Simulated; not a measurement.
# W₁₆HS₃₂ (charge +1): geometry relaxation (part 1 of 3)

System: W₁₆HS₃₂ (defect cell, 49 atoms in the cell, total charge +1).
Method: DFT PBE, scalar-relativistic, plane waves, PAW, no spin polarisation.

The structure derives from a Materials Project entry. It belongs to a series of runs on one base structure; here: H interstitial, charge +1, atoms relaxed at the host's cell.

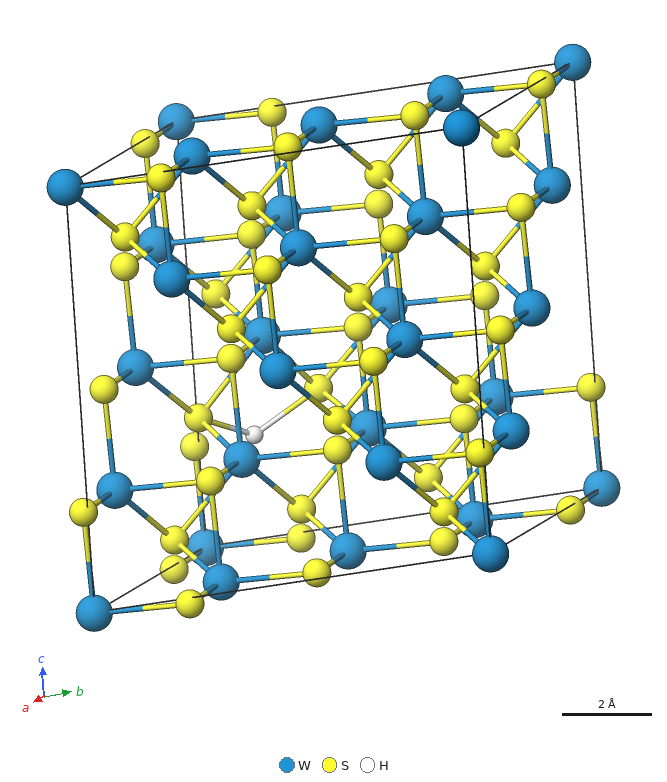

**Figure 1.** The input geometry (ball-and-stick view of the cell of the calculation, seen slightly off an axis). An atom can appear more than once, as a periodic image.

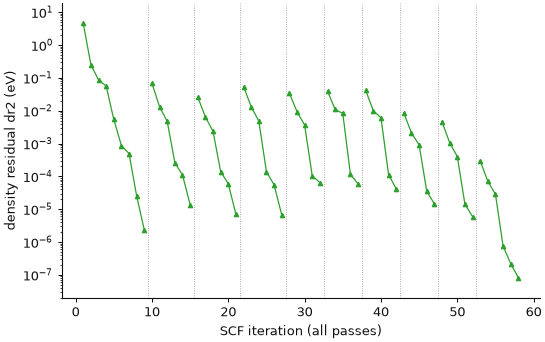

**Figure 2.** Convergence of the self-consistent field: density residual dr2 against the SCF iteration. The dotted lines part the SCF passes of the relaxation: geometry steps, rejected trials and re-solves on a re-selected basis. The 10 passes take 5 to 9 iterations each, 58 in all.

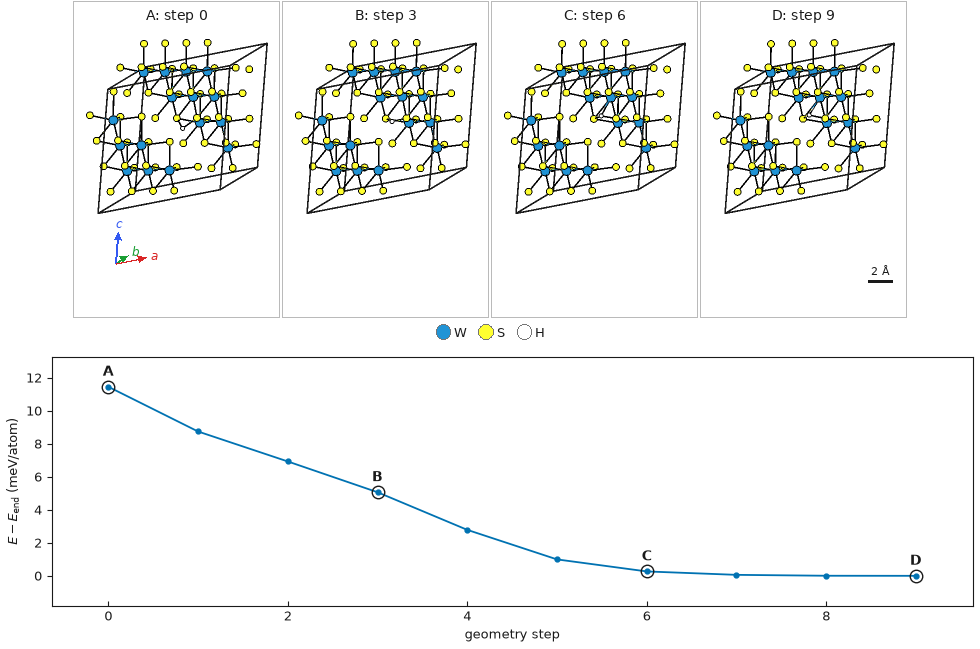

**Figure 3.** Frames of the relaxation (ball-and-stick view of the cell of the calculation (origin shifted), with bonded neighbours outside it, seen slightly off an axis) above the curves, on which the letters mark them (the first geometry is step 0 here and step 1 in the log).

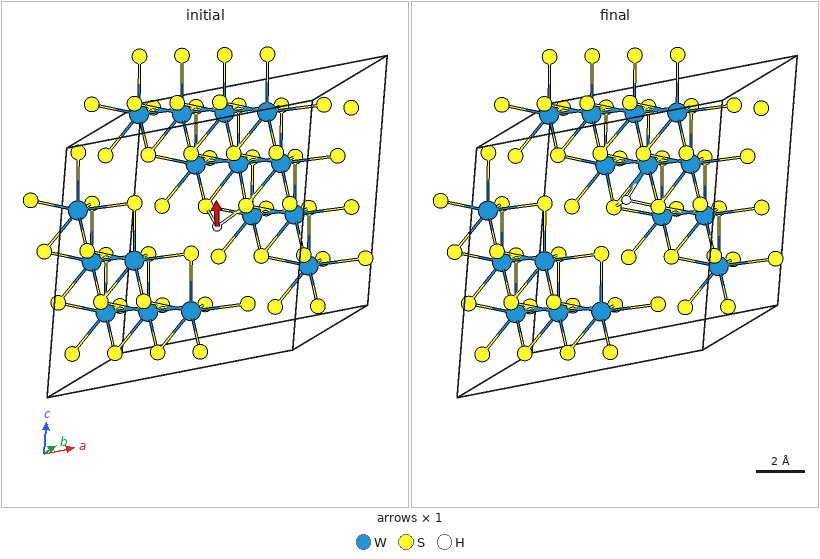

**Figure 4.** Before (left) and after (right) the relaxation, at one scale (ball-and-stick view of the cell of the calculation (origin shifted), with bonded neighbours outside it, seen slightly off an axis). The red arrows give the displacements, at true length. The largest move is that of H49, 1.12 Å. Largest moves by element: H 1.12 Å, S 0.16 Å, W 0.07 Å. The cell doesn't change. Among the contacts that change: W6–H49 2.861 → 1.833 Å, W4–S19 2.515 → 2.422 Å, W6–S19 2.422 → 2.502 Å, S19–H49 1.795 → 1.764 Å. New near contacts form: W6–H49 (2.86 → 1.83 Å). Among the angles that change: W4–S19–H49 164.0° → 122.6°, W6–S19–H49 84.0° → 47.1°, S19–H49–S21 114.5° → 141.5°. The energy falls by 11.5 meV per atom in 9 geometry steps. The largest force component goes from 0.66 to 0.018 eV/Å. (Atoms are counted from 1 in the order of the input.)

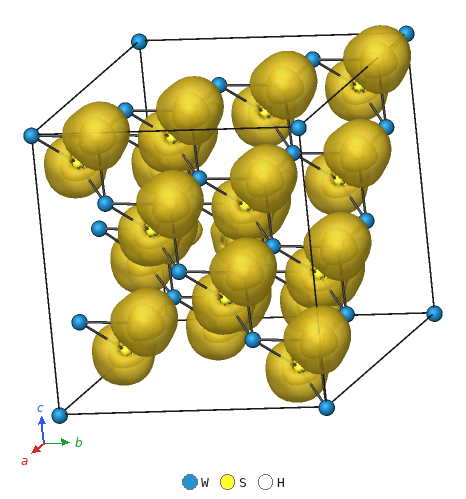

**Figure 5.** Isosurface of the ELF at 0.75 (yellow), seen slightly off an axis. Core shells and regions of very low density are left out. Sticks mark near contacts. The outline is the calculation cell. Values along some short contacts: W–H (1.83 Å): the ELF climbs to about 1 towards the hydrogen, as it does in any bond to H. W–S (2.41 Å): the ELF is about 0.50 at the midpoint. The fields are those of the smooth PAW valence density.

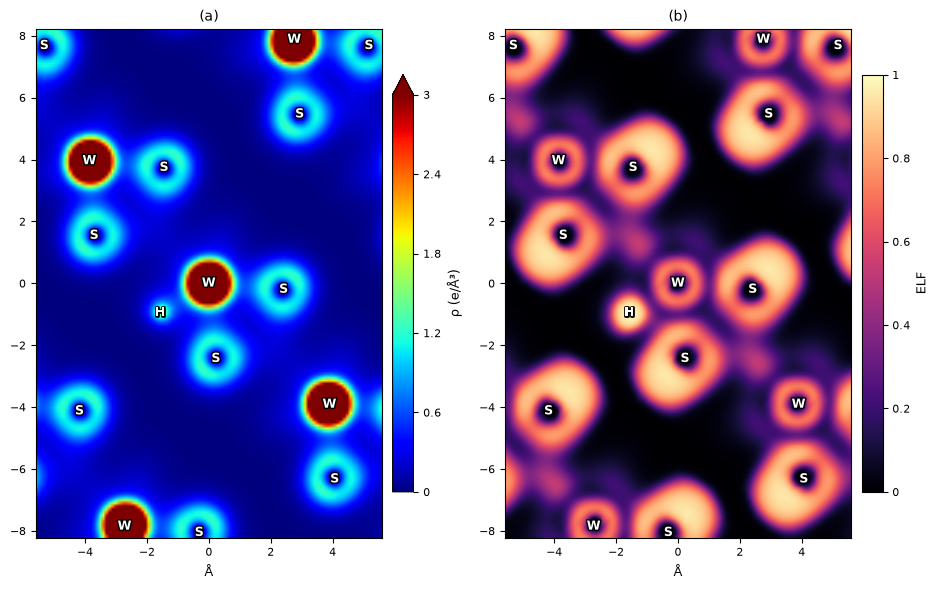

**Figure 6.** (a) valence charge density (pseudo); (b) electron localisation function on the (11̄0) plane of the calculation cell. Atoms in the plane: W, S and H. W–H (1.83 Å): ρ is about 1.1 e/Å³ halfway, with its minimum of 0.6 e/Å³ about 1.2 Å from W; the ELF climbs to about 1 towards the hydrogen. W–S (2.42 Å): ρ is about 0.62 e/Å³ halfway; the ELF is about 0.50 at the midpoint. Away from the nuclei the density in this plane falls to 0.003 e/Å³ at its lowest. The ELF has a maximum of about 0.55 in the space between the atoms. The strong features right at W lie inside the PAW spheres (semicore, d or f shells) and say nothing about bonding.

The input that produced these results follows, with the program's output.

## Input
```yaml
crystal:
  lattice:
    - [0.0, 7.3617871071, -7.4744493696]
    - [6.375494652, -3.6808935536, -7.4744493696]
    - [-6.375494652, -3.6808935536, -7.4744493696]
  atoms:
    - { symbol: W, position: [0.9988550195, 0.2491390187, 0.7475709474] }
    - { symbol: W, position: [0.2491390187, 0.9988550195, 0.7475709474] }
    - { symbol: W, position: [0.498670075, 0.7487788972, 0.7474649448] }
    - { symbol: W, position: [0.9991872777, 0.4989706511, 0.4976916539] }
    - { symbol: W, position: [0.7487788972, 0.498670075, 0.7474649448] }
    - { symbol: W, position: [0.249369099, 0.249369099, 0.4994071216] }
    - { symbol: W, position: [0.4989706511, 0.9991872777, 0.4976916539] }
    - { symbol: W, position: [0.9984319738, 0.7478364717, 0.2477005585] }
    - { symbol: W, position: [0.7483911927, 0.7483911927, 0.4972294812] }
    - { symbol: W, position: [0.2487632659, 0.497828926, 0.247081085] }
    - { symbol: W, position: [0.497828926, 0.2487632659, 0.247081085] }
    - { symbol: W, position: [0.9984714139, 0.9984714139, 0.9976657413] }
    - { symbol: W, position: [0.7478364717, 0.9984319738, 0.2477005585] }
    - { symbol: W, position: [0.248685967, 0.7483524922, 0.9975445185] }
    - { symbol: W, position: [0.4990889247, 0.4990889247, 0.9971885528] }
    - { symbol: W, position: [0.7483524922, 0.248685967, 0.9975445185] }
    - { symbol: S, position: [0.5941132189, 0.8456511809, 0.3441645433] }
    - { symbol: S, position: [0.8456511809, 0.5941132189, 0.3441645433] }
    - { symbol: S, position: [0.1012218471, 0.3379154129, 0.3400795149] }
    - { symbol: S, position: [0.5950454003, 0.0950613709, 0.0937485329] }
    - { symbol: S, position: [0.3379154129, 0.1012218471, 0.3400795149] }
    - { symbol: S, position: [0.8449738317, 0.8449738317, 0.0942378582] }
    - { symbol: S, position: [0.0950613709, 0.5950454003, 0.0937485329] }
    - { symbol: S, position: [0.5953529499, 0.3453972977, 0.8438387831] }
    - { symbol: S, position: [0.3455491866, 0.3455491866, 0.0930359763] }
    - { symbol: S, position: [0.8454207162, 0.0955326613, 0.8439814747] }
    - { symbol: S, position: [0.0955326613, 0.8454207162, 0.8439814747] }
    - { symbol: S, position: [0.5951258387, 0.5951258387, 0.5942096817] }
    - { symbol: S, position: [0.3453972977, 0.5953529499, 0.8438387831] }
    - { symbol: S, position: [0.8458832925, 0.3453587886, 0.5937232328] }
    - { symbol: S, position: [0.0956358939, 0.0956358939, 0.5948850722] }
    - { symbol: S, position: [0.3453587886, 0.8458832925, 0.5937232328] }
    - { symbol: S, position: [0.7351639615, 0.9850518788, 0.48442258] }
    - { symbol: S, position: [0.9850518788, 0.7351639615, 0.48442258] }
    - { symbol: S, position: [0.2355601645, 0.485988545, 0.48391727] }
    - { symbol: S, position: [0.7350650921, 0.2350996403, 0.234236856] }
    - { symbol: S, position: [0.485988545, 0.2355601645, 0.48391727] }
    - { symbol: S, position: [0.9847917524, 0.9847917524, 0.2344718321] }
    - { symbol: S, position: [0.2350996403, 0.7350650921, 0.234236856] }
    - { symbol: S, position: [0.7356683849, 0.48541308, 0.9841781849] }
    - { symbol: S, position: [0.4853559781, 0.4853559781, 0.2341667726] }
    - { symbol: S, position: [0.9850570073, 0.2351990597, 0.984663828] }
    - { symbol: S, position: [0.2351990597, 0.9850570073, 0.984663828] }
    - { symbol: S, position: [0.7354060283, 0.7354060283, 0.733845942] }
    - { symbol: S, position: [0.48541308, 0.7356683849, 0.9841781849] }
    - { symbol: S, position: [0.9855260447, 0.4860108484, 0.7340878807] }
    - { symbol: S, position: [0.2353280656, 0.2353280656, 0.736574394] }
    - { symbol: S, position: [0.4860108484, 0.9855260447, 0.7340878807] }
    - { symbol: H, position: [0.1971174143, 0.1971174143, 0.2655637948] }
  host:
    lattice:
      - [1.593873663, 0.9202233884, 7.4744493696]
      - [-1.593873663, 0.9202233884, 7.4744493696]
      - [0.0, -1.8404467768, 7.4744493696]
    atoms:
      - { symbol: W, position: [0.0006774491, 0.0006774491, 0.0006774491] }
      - { symbol: S, position: [0.4040742703, 0.4040742703, 0.4040742703] }
      - { symbol: S, position: [0.2639482806, 0.2639482806, 0.2639482806] }
total_charge: 1
basis:
  ecutwfc: 420
  xc_grid: 2
kpoints:
  mp_grid: { grid: [2, 2, 2], shift: [0.5, 0.5, 0.5] }
hamiltonian:
  xc: pbe
scf:
  occupations: { method: gaussian, width: 0.01 }
output:
  forces: true
  stress: false
  eigenvalues: true
  charged_corrections:
    defect_position: [0.1640625, 0.1640625, 0.171875]
    epsilon: [[11.5894, 0.0, 0.0], [0.0, 11.5894, 0.0], [0.0, 0.0, 3.2073]]
  write_density: true
  write_potential: true
  elf: true
  volumetric_format: npy
relax:
  adjacent_minimum: "off"
  f_tol: 0.025
  max_steps: 45
```

Launch command:
```bash
dft run input.yaml --threads 4 --pin off --max-ram 10240MiB --backend cpu --events-out ev --progress --plain --runs-dir out
```

## The program's output
```
Engine: dft, x86_64-unknown-linux-gnu
Pseudopotentials: kind: paw
Pseudopotential: W, paw, valence charge 14, recommended cutoff 420 eV (normal), W.paw
Pseudopotential: S, paw, valence charge 6, recommended cutoff 420 eV (normal), S.paw
Pseudopotential: H, paw, valence charge 1, recommended cutoff 420 eV (normal), H.paw
Functional definition: PBE
  parameter kappa = 0.804
  parameter beta = 0.06672455060314922
  exchange = pbe_x(kappa = kappa, mu = beta*pi^2/3)
  correlation = pbe_c(beta = beta)
Crystal: 49 atoms, lattice volume = 1052.441 Å³
Basis set: ecut = 420 eV, 20557 PW (Γ), exchange–correlation on 144×144×144 points (8 copies of the dense FFT grid, shifted against one another)
Bands: 257, of which v1, the nominal top of the filled ones, is band 208 counted from 1 (207 counted from 0)
Symmetry: 2 space group operations
Space group: Cm (ITA 8), of the structure as read, at distance tolerance 1.0e-4 Å
k-points: 3 of 8 (time reversal used)
Non-local potential: W, projectors of the file, l = 0: 3, l = 1: 2, l = 2: 2, l = 3: 1
Non-local potential: S, projectors of the file, l = 0: 2, l = 1: 2, l = 2: 2
Non-local potential: H, projectors of the file, l = 0: 2, l = 1: 1
PAW form: soft (Blöchl's): semilocal exchange-correlation on the pseudo side does not see the compensation charge
PAW one-centre angular grid: W, 590 points (default); XC on 64 Gauss nodes
PAW one-centre angular grid: S, 110 points (default); XC on 64 Gauss nodes
PAW one-centre angular grid: H, 110 points (default); XC on 64 Gauss nodes
Initial density: superposition of atomic densities (neutral atoms scaled as one to the charged cell's electrons: chi_scale 0, normalization atom), corrected by the library's trained network
Initial wavefunctions: pseudopotential atomic-orbital guess
Functional: x = pbe(κ = 0.804, μ = 0.2195149727645171), c = pbe(β = 0.06672455060314922)
SCF iter   1: F=—  HF=-195086.109127 eV  |F-HF|=—  |Δ(HF+E_count)|=         —  Δρ=1.11e-2  dr2=4.58e0  ethr=1.77e-3  ⟨swp⟩=7.0  Hψ=3225  notcnv=0  defer=70
preconditioner: auto → Resta (q_TF=auto, 2.337 Å⁻¹)  ε∞=6.7  [insulator: Δε(μ)=0.960 eV  Ē_g=8.165 eV  σ=0.010 eV  W_gap=1.00  n_scr=214 (ndim 8)  ℏωp=19.4 eV  f_vac=0.187  D(μ)=0.00/eV (n_scr^D=0)  ε∞_Penn≈6.7]
SCF iter   2: F=—  HF=-195085.486074 eV  |F-HF|=—  |Δ(HF+E_count)|=   6.23e-1  Δρ=4.34e-3  dr2=2.51e-1  ethr=1.10e-3  ⟨swp⟩=2.7  Hψ=1050  notcnv=0  defer=127
SCF iter   3: F=—  HF=-195085.463863 eV  |F-HF|=—  |Δ(HF+E_count)|=   2.22e-2  Δρ=2.04e-3  dr2=8.70e-2  ethr=6.04e-5  ⟨swp⟩=2.3  Hψ=1018  notcnv=0  defer=127
SCF iter   4: F=—  HF=-195085.464933 eV  |F-HF|=—  |Δ(HF+E_count)|=   1.07e-3  Δρ=1.31e-3  dr2=5.63e-2  ethr=2.09e-5  ⟨swp⟩=3.0  Hψ=1018  notcnv=0  defer=127
SCF iter   5: F=—  HF=-195085.458837 eV  |F-HF|=—  |Δ(HF+E_count)|=   6.10e-3  Δρ=3.35e-4  dr2=5.43e-3  ethr=1.35e-5  ⟨swp⟩=3.0  Hψ=1019  notcnv=0  defer=127
SCF iter   6: F=—  HF=-195085.461458 eV  |F-HF|=—  |Δ(HF+E_count)|=   2.62e-3  Δρ=1.49e-4  dr2=8.65e-4  ethr=1.31e-6  ⟨swp⟩=2.0  Hψ=1138  notcnv=0  defer=127
SCF iter   7: F=—  HF=-195085.461709 eV  |F-HF|=—  |Δ(HF+E_count)|=   2.51e-4  Δρ=1.23e-4  dr2=4.97e-4  ethr=2.08e-7  ⟨swp⟩=2.0  Hψ=1075  notcnv=0  defer=127
SCF iter   8: F=—  HF=-195085.461718 eV  |F-HF|=—  |Δ(HF+E_count)|=   8.80e-6  Δρ=3.73e-5  dr2=2.48e-5  ethr=1.19e-7  ⟨swp⟩=2.0  Hψ=965  notcnv=0  defer=127
SCF iter   9: F=-195085.461749 eV  HF=-195085.461746 eV  |F-HF|=2.98e-6  |Δ(HF+E_count)|=   2.79e-5  Δρ=1.15e-5  dr2=2.31e-6  ethr=3.76e-9  ⟨swp⟩=22.0  Hψ=7712  notcnv=0
SCF 1 converged in 9 iterations: F = -195085.461749 eV  dr2 = 2.31e-6
  greatest PAW one-centre occupation: 1.000 electrons in one spin orbital (limit 2), on the W atom at site 14 (counted from 0), in its partial waves of l = 0
relax step   1: F+E_penalty+E_count = -195085.46174887 eV  Δ(F+E_penalty+E_count) = +0.000e0 eV  max|allowed force component| = 6.627e-1 eV/Å  Δτ_max = 0.0000 Å  (9 SCF iters, dr2 threshold 1.56e-5 eV, accepted)
Initial density: handed on by an earlier stage of this run
Initial wavefunctions: those handed on with the density
iter 1 solved again at ethr=1.67e-5 eV; its pass at ethr=3.10e-3 eV (dr2=6.96e-2 eV) is discarded
SCF iter   1: F=—  HF=-195085.599977 eV  |F-HF|=—  |Δ(HF+E_count)|=         —  Δρ=2.57e-3  dr2=6.86e-2  ethr=1.67e-5  ⟨swp⟩=3.0  Hψ=2740  notcnv=0  defer=127
preconditioner: auto → Resta (q_TF=auto, 2.337 Å⁻¹)  ε∞=6.5  [insulator: Δε(μ)=0.971 eV  Ē_g=8.273 eV  σ=0.010 eV  W_gap=1.00  n_scr=214 (ndim 8)  ℏωp=19.4 eV  f_vac=0.189  D(μ)=0.00/eV (n_scr^D=0)  ε∞_Penn≈6.5]
SCF iter   2: F=—  HF=-195085.593093 eV  |F-HF|=—  |Δ(HF+E_count)|=   6.88e-3  Δρ=1.36e-3  dr2=1.31e-2  ethr=1.65e-5  ⟨swp⟩=3.3  Hψ=1006  notcnv=0  defer=127
SCF iter   3: F=—  HF=-195085.594803 eV  |F-HF|=—  |Δ(HF+E_count)|=   1.71e-3  Δρ=6.52e-4  dr2=4.72e-3  ethr=3.14e-6  ⟨swp⟩=2.0  Hψ=1127  notcnv=0  defer=127
SCF iter   4: F=—  HF=-195085.594574 eV  |F-HF|=—  |Δ(HF+E_count)|=   2.29e-4  Δρ=1.24e-4  dr2=2.59e-4  ethr=1.14e-6  ⟨swp⟩=2.0  Hψ=1009  notcnv=0  defer=127
SCF iter   5: F=—  HF=-195085.594595 eV  |F-HF|=—  |Δ(HF+E_count)|=   2.10e-5  Δρ=6.36e-5  dr2=1.11e-4  ethr=6.23e-8  ⟨swp⟩=3.0  Hψ=1079  notcnv=0  defer=127
SCF iter   6: F=-195085.594593 eV  HF=-195085.594592 eV  |F-HF|=4.03e-7  |Δ(HF+E_count)|=   2.37e-6  Δρ=2.55e-5  dr2=1.38e-5  ethr=6.60e-9  ⟨swp⟩=19.0  Hψ=7982  notcnv=0
SCF 2 converged in 6 iterations: F = -195085.594593 eV  dr2 = 1.38e-5
[... from here on the iterations of each SCF are left out, up to the last one ...]
```

The PBE relaxation behind this (49 atoms in its input) took 3.3 min of wall time on 4 threads of Intel Xeon 6975P-C (Granite Rapids), with a peak memory of 3.7 GiB. The machine was shared, so the time is rough. The program was a development build.
